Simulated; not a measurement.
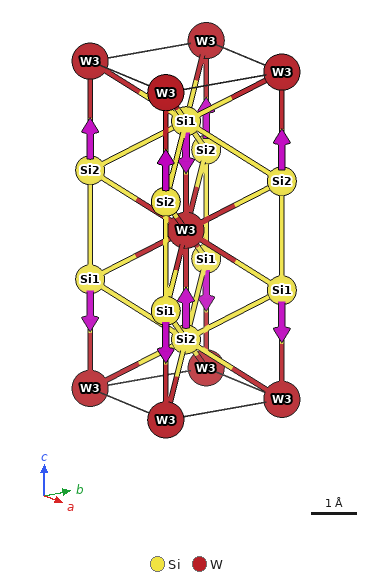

Phonons of solid Si2W relaxed at 18 GPa, space group I4/mmm (No. 139), at the zone centre. The optical levels lie at 299 (×2), 347, 386 (×2), 487 cm⁻¹. One mode is drawn. The purple arrows are the displacements of the atoms (eigenvector over the root of the mass), of arbitrary overall length and sign. A ball-and-stick model of the conventional cell (2 times the calculation's cell), seen from a free direction. Lengths and directions refer to the drawn axes.

The calculation used DFT PBEsol, scalar-relativistic, plane waves, PAW. Set-up: plane-wave cutoff 420 eV; k-point mesh 18 × 18 × 18; occupations fermi dirac; smearing width 0.15 eV; target pressure 18 GPa; no spin polarisation.

The frequencies depend somewhat on the k-mesh and the smearing.

Which of these frequencies is the drawn mode's?

The level at 487 cm⁻¹. This is the A₁g mode, the highest optical level, Raman-active by symmetry. The W atoms stay at rest; all motion is along c; atoms of one kind move against one another, with no net shift of their sublattice; it stretches the shortest Si–Si bonds (2.56 Å).

Timing: the PBEsol phonon run behind this took 2.3 min on one thread of Intel Xeon 6975P-C (Granite Rapids), with a peak memory of 1.7 GiB. Launch command: `dft run input.yaml --threads 1 --pin off --max-ram 3072MiB --backend cpu --events-out ev --progress --plain --runs-dir out`. The host was shared with other jobs. The program was a development build.
